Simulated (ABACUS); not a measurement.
Run report: SiO$_{2}$, single-point calculation (part 2 of 2)

Continued. System: SiO$_{2}$ (P1, 9 atoms in the cell). Method: Kohn-Sham DFT of a periodic cell, PBE, PseudoDojo NC SR 0.4.1 PBE standard, no spin polarisation (ABACUS 3.10.1); cutoff 1142.88 eV, 6×6×5 k-mesh, fermi-dirac of 0.05 eV. The structure derives from a Materials Project entry. It belongs to a series of runs on one base structure; here: atoms moved at random by about 0.05 A.

Geometry of the input (Å; fractional positions):
```
5.0605  0.0000  0.0000
-2.5303  4.3825  0.0000
0.0000  0.0000  5.5414
Si 0.5029  -0.0033  -0.0028
Si 0.5082  0.5028  0.6639
Si 0.0032  0.5018  0.3364
O  0.2075  0.7796  0.1745
O  0.2068  0.4151  0.5056
O  0.4173  0.2110  0.8277
O  0.8026  0.2180  0.1582
O  0.7780  0.5910  0.4980
O  0.5876  0.7966  0.8289
```

The program's output, continued:
```
----------------------------------------------------------
     Energy           Rydberg                 eV
----------------------------------------------------------
 E_KohnSham     -224.6847897568      -3056.9933946243
 E_Harris       -224.6180134824      -3056.0848568013
 E_Fermi        0.3408518399         4.6375271961
----------------------------------------------------------

 PW ALGORITHM --------------- ION=   1  ELEC=   5--------------------------------

 Density error is 8.73522942441e-05
                          Error Threshold = 2.41754585569e-06
----------------------------------------------------------
     Energy           Rydberg                 eV
----------------------------------------------------------
 E_KohnSham     -224.6850568279      -3056.9970283128
 E_Harris       -224.6643470144      -3056.7152568453
 E_Fermi        0.3417083090         4.6491800561
----------------------------------------------------------

 PW ALGORITHM --------------- ION=   1  ELEC=   6--------------------------------

 Density error is 8.78150748325e-06
                          Error Threshold = 1.81983946342e-07
----------------------------------------------------------
     Energy           Rydberg                 eV
----------------------------------------------------------
 E_KohnSham     -224.6850843426      -3056.9974026699
 E_Harris       -224.6802418443      -3056.9315171009
 E_Fermi        0.3417674596         4.6499848416
----------------------------------------------------------

 PW ALGORITHM --------------- ION=   1  ELEC=   7--------------------------------

 Density error is 5.45286198694e-07
                          Error Threshold = 1.82948072568e-08
----------------------------------------------------------
     Energy           Rydberg                 eV
----------------------------------------------------------
 E_KohnSham     -224.6850861295      -3056.9974269816
 E_Harris       -224.6872769990      -3057.0272352905
 E_Fermi        0.3421586657         4.6553074737
----------------------------------------------------------

 PW ALGORITHM --------------- ION=   1  ELEC=   8--------------------------------

 Density error is 1.08853696099e-07
                          Error Threshold = 1.13601291395e-09
----------------------------------------------------------
     Energy           Rydberg                 eV
----------------------------------------------------------
 E_KohnSham     -224.6850862921      -3056.9974291946
 E_Harris       -224.6849690598      -3056.9958341668
 E_Fermi        0.3421975012         4.6558358571
----------------------------------------------------------

 PW ALGORITHM --------------- ION=   1  ELEC=   9--------------------------------

 Density error is 8.48001497709e-09
                          Error Threshold = 2.26778533539e-10
----------------------------------------------------------
     Energy           Rydberg                 eV
----------------------------------------------------------
 E_KohnSham     -224.6850863208      -3056.9974295841
 E_KS(sigma->0) -224.6850863208      -3056.9974295841
 E_Harris       -224.6845715901      -3056.9904263137
 E_band         -17.8371871528       -242.6873815698
 E_one_elec     -118.9854869144      -1618.8806013398
 E_Hartree      84.3124323683        1147.1294924485
 E_xc           -60.7428364015       -826.4486877423
 E_Ewald        -129.2691953732      -1758.7976329504
 E_entropy(-TS) 0.0000000000         0.0000000000
 E_descf        0.0000000000         0.0000000000
 E_exx          0.0000000000         0.0000000000
 E_Fermi        0.3422119947         4.6560330523
----------------------------------------------------------

 charge density convergence is achieved
 final etot is -3056.9974296 eV
 EFERMI = 4.6560330523 eV
The vacuum level is 4.4394538174 eV

 STATE ENERGY(eV) AND OCCUPATIONS    NSPIN == 1
 1/92 kpoint (Cartesian) = 0.0000 0.0000 0.0000 (2675 pws)
       1       -17.5167      0.0111111
       2       -16.1460      0.0111111
       3       -16.0197      0.0111111
       4       -15.4112      0.0111111
       5       -15.4023      0.0111111
       6       -15.3359      0.0111111
       7       -6.72235      0.0111111
       8       -6.62110      0.0111111
       9       -3.88757      0.0111111
      10       -3.62715      0.0111111
      11       -3.53169      0.0111111
      12       -3.41578      0.0111111
      13       -1.05087      0.0111111
      14       -1.03934      0.0111111
      15      -0.992591      0.0111111
      16      -0.690034      0.0111111
      17      0.0815632      0.0111111
      18      0.0923766      0.0111111
      19       0.163087      0.0111111
      20       0.824337      0.0111111
      21       0.900496      0.0111111
      22        1.39007      0.0111111
      23        1.40849      0.0111111
      24        1.66447      0.0111111
      25        7.54735    8.55282e-28
      26        10.6931    4.06132e-55
      27        10.7636    9.91382e-56
      28        11.0700    2.15984e-58
      29        11.1888    2.00642e-59

 2/92 kpoint (Cartesian) = 0.032935 0.019015 0.0000 (2684 pws)
       1       -17.4433      0.0222222
       2       -16.2217      0.0222222
       3       -16.0262      0.0222222
       4       -15.4693      0.0222222
       5       -15.4005      0.0222222
       6       -15.3082      0.0222222
       7       -6.71503      0.0222222
       8       -6.47775      0.0222222
       9       -3.88023      0.0222222
      10       -3.70602      0.0222222
      11       -3.61046      0.0222222
      12       -3.27581      0.0222222
      13       -1.19746      0.0222222
      14       -1.01853      0.0222222
      15      -0.921163      0.0222222
      16      -0.487443      0.0222222
      17      -0.108833      0.0222222
      18      0.0424287      0.0222222
      19       0.116563      0.0222222
      20       0.720943      0.0222222
      21       0.849241      0.0222222
      22        1.40051      0.0222222
      23        1.47924      0.0222222
      24        1.60178      0.0222222
      25        7.92659    8.69137e-31
      26        10.6672    1.36390e-54
      27        10.8267    5.61277e-56
      28        11.1906    3.87303e-59
      29        11.3473    1.68587e-60

 3/92 kpoint (Cartesian) = 0.065869 0.038030 0.0000 (2673 pws)
       1       -17.2459      0.0222222
       2       -16.4528      0.0222222
       3       -16.0198      0.0222222
       4       -15.5270      0.0222222
       5       -15.4099      0.0222222
       6       -15.2865      0.0222222
       7       -6.77762      0.0222222
       8       -6.04362      0.0222222
       9       -3.98300      0.0222222
      10       -3.85973      0.0222222
      11       -3.69003      0.0222222
      12       -3.00434      0.0222222
      13       -1.29595      0.0222222
      14       -1.03167      0.0222222
      15      -0.728385      0.0222222
      16      -0.524221      0.0222222
      17      -0.288696      0.0222222
      18     -0.0906513      0.0222222
      19       0.130216      0.0222222
      20       0.618117      0.0222222
      21       0.802303      0.0222222
      22        1.05136      0.0222222
      23        1.50127      0.0222222
      24        1.77713      0.0222222
      25        8.83400    1.14145e-38
      26        10.5565    1.24703e-53
      27        11.1562    7.71206e-59
      28        11.4824    1.13103e-61
      29        11.6836    2.02461e-63

 4/92 kpoint (Cartesian) = 0.098804 0.057045 0.0000 (2678 pws)
       1       -17.0742      0.0111111
       2       -16.6475      0.0111111
       3       -16.0135      0.0111111
       4       -15.5465      0.0111111
       5       -15.4150      0.0111111
       6       -15.2805      0.0111111
       7       -6.81008      0.0111111
       8       -5.75962      0.0111111
       9       -4.18144      0.0111111
      10       -3.88407      0.0111111
      11       -3.68931      0.0111111
      12       -2.86448      0.0111111
      13       -1.24351      0.0111111
      14       -1.16847      0.0111111
      15      -0.698128      0.0111111
      16      -0.511138      0.0111111
      17      -0.339664      0.0111111
      18      -0.133271      0.0111111
      19       0.172203      0.0111111
      20       0.590488      0.0111111
      21       0.681288      0.0111111
      22       0.938441      0.0111111
      23        1.49244      0.0111111
      24        1.85332      0.0111111
      25        9.56014    2.81327e-45
      26        10.3240    6.52807e-52
      27        11.4660    7.84849e-62
      28        11.5135    3.03942e-62
      29        11.6070    4.68589e-63

 5/92 kpoint (Cartesian) = 0.0000 0.038030 0.0000 (2691 pws)
       1       -17.4474      0.0222222
       2       -16.1678      0.0222222
       3       -16.0737      0.0222222
       4       -15.4793      0.0222222
       5       -15.3625      0.0222222
       6       -15.3399      0.0222222
       7       -6.67208      0.0222222
       8       -6.51654      0.0222222
       9       -3.88031      0.0222222
      10       -3.70879      0.0222222
      11       -3.63403      0.0222222
      12       -3.25268      0.0222222
      13       -1.17883      0.0222222
      14       -1.01060      0.0222222
      15      -0.938415      0.0222222
      16      -0.502755      0.0222222
      17     -0.0851538      0.0222222
      18      0.0441850      0.0222222
      19      0.0925626      0.0222222
      20       0.738498      0.0222222
      21       0.842482      0.0222222
      22        1.40953      0.0222222
      23        1.49588      0.0222222
      24        1.56804      0.0222222
      25        7.92223    9.48356e-31
      26        10.6841    9.72471e-55
      27        10.7991    9.73619e-56
      28        11.1504    8.65081e-59
      29        11.3302    2.37670e-60

 6/92 kpoint (Cartesian) = 0.032935 0.057045 0.0000 (2689 pws)
       1       -17.3168      0.0222222
       2       -16.3063      0.0222222
       3       -16.0880      0.0222222
       4       -15.5199      0.0222222
       5       -15.3895      0.0222222
       6       -15.3065      0.0222222
       7       -6.74177      0.0222222
       8       -6.15891      0.0222222
       9       -4.05500      0.0222222
      10       -3.73983      0.0222222
      11       -3.69307      0.0222222
      12       -3.05154      0.0222222
      13       -1.25251      0.0222222
      14       -1.03026      0.0222222
      15      -0.747798      0.0222222
      16      -0.446721      0.0222222
      17      -0.349742      0.0222222
      18     -0.0413813      0.0222222
      19       0.116887      0.0222222
      20       0.550520      0.0222222
      21       0.931558      0.0222222
      22        1.09598      0.0222222
      23        1.55272      0.0222222
      24        1.67922      0.0222222
      25        8.56566    2.44469e-36
      26        10.6260    3.10932e-54
      27        10.8964    1.39228e-56
      28        11.4227    3.73665e-61
      29        11.5297    4.39404e-62

[... levels at 86 further k points ...]

------------------------------------------------------------------------------------------
 TOTAL-FORCE (eV/Angstrom)
------------------------------------------------------------------------------------------
                       Si1        -1.1165183862         0.7674114576         0.7568126468
                       Si2        -3.1372400966        -0.5944964994         1.7875767033
                       Si3        -1.2517763277        -1.4261804572         1.4907232596
                        O1         1.1447150916         3.1561901310        -2.2001109873
                        O2        -0.6241144431        -0.1765571794         0.0050013703
                        O3         0.6426227867        -1.3677192146         1.2401076068
                        O4        -0.4734236717        -0.6833096849         0.0643174114
                        O5         4.5163610139         0.5213303348        -3.1344213554
                        O6         0.2993740331        -0.1966688881        -0.0100066555
------------------------------------------------------------------------------------------

----------------------------------------------------------------
 TOTAL-STRESS (KBAR)
----------------------------------------------------------------
        42.0474486928        16.4443933622       -28.3790438182
        16.4443933622        61.8941909884       -23.0731000274
       -28.3790438182       -23.0731000274        57.4561832712
----------------------------------------------------------------
 TOTAL-PRESSURE: 53.799274 KBAR

 --------------------------------------------
 !FINAL_ETOT_IS -3056.9974295840870582 eV
 --------------------------------------------
```

Standard output:
```
ABACUS v3.10.1

               Atomic-orbital Based Ab-initio Computation at UStc

 UNIFORM GRID DIM        : 60 * 60 * 64
 UNIFORM GRID DIM(BIG)   : 60 * 60 * 64
 ---------------------------------------------------------
 Self-consistent calculations for electrons
 ---------------------------------------------------------
 SPIN    KPOINTS         PROCESSORS  THREADS
 1       92              4           4
 ---------------------------------------------------------
 Use plane wave basis
 ---------------------------------------------------------
 ELEMENT NATOM       XC
 Si      3
 O       6
 ---------------------------------------------------------
 Initial plane wave basis and FFT box
 ---------------------------------------------------------
 -------------------------------------------
 SELF-CONSISTENT :
 -------------------------------------------
 START CHARGE      : atomic
 ITER       ETOT/eV          EDIFF/eV         DRHO     TIME/s
 DA1     -3.04623842e+03   0.00000000e+00   2.2763e+00  17.80
 DA2     -3.05477349e+03  -8.53507551e+00   7.6660e-01  11.95
 DA3     -3.05696030e+03  -2.18680585e+00   1.2635e-02  10.86
 DA4     -3.05699339e+03  -3.30962473e-02   1.1604e-03  13.55
 DA5     -3.05699703e+03  -3.63368846e-03   8.7352e-05  11.88
 DA6     -3.05699740e+03  -3.74357136e-04   8.7815e-06  13.44
 DA7     -3.05699743e+03  -2.43116306e-05   5.4529e-07  13.11
 DA8     -3.05699743e+03  -2.21301352e-06   1.0885e-07  13.51
 DA9     -3.05699743e+03  -3.89521631e-07   8.4800e-09  12.73
----------------------------------------------------------------
 TOTAL-STRESS (KBAR)
----------------------------------------------------------------
        42.0474486928        16.4443933622       -28.3790438182
        16.4443933622        61.8941909884       -23.0731000274
       -28.3790438182       -23.0731000274        57.4561832712
----------------------------------------------------------------
 TOTAL-PRESSURE: 53.799274 KBAR
```

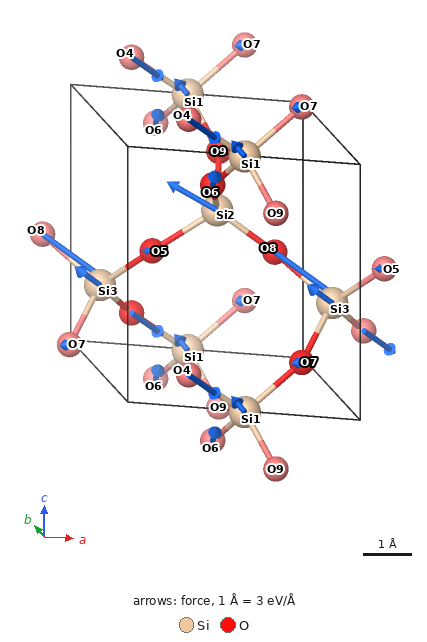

**Figure 1.** Forces on the atoms as blue arrows (ball-and-stick view of the cell of the calculation, seen slightly off an axis; neighbours outside the cell are drawn fainter; atoms are numbered from 1 in the order of the input); the smallest are left out. The largest act on O8 (5.52 eV/Å); O4 (4.01 eV/Å); Si2 (3.66 eV/Å); Si3 (2.41 eV/Å), among others. The geometry is not a stationary point of this energy.

Summary:

| quantity | value |
| --- | --- |
| outcome | converged |
| space group (tolerance 0.01 Å) | P1 (1) |
| electrons treated | 48 |
| free energy | −3056.9974 eV |
| Fermi energy | 4.656 eV |
| gap on the k-point mesh | 5.68 eV |
| pressure | 5.38 GPa |
| largest force (length of the vector) | 5.522 eV/Å |
| hardware | 4 threads of AMD EPYC (Zen 5), 32 GiB of memory available, shared host |
| wall time | 2.2 min (CPU time 8.6 min) |
| peak memory | 0.88 GiB |

The cell is under a pressure of 5.4 GPa at this level, so it is not at its volume of zero pressure.
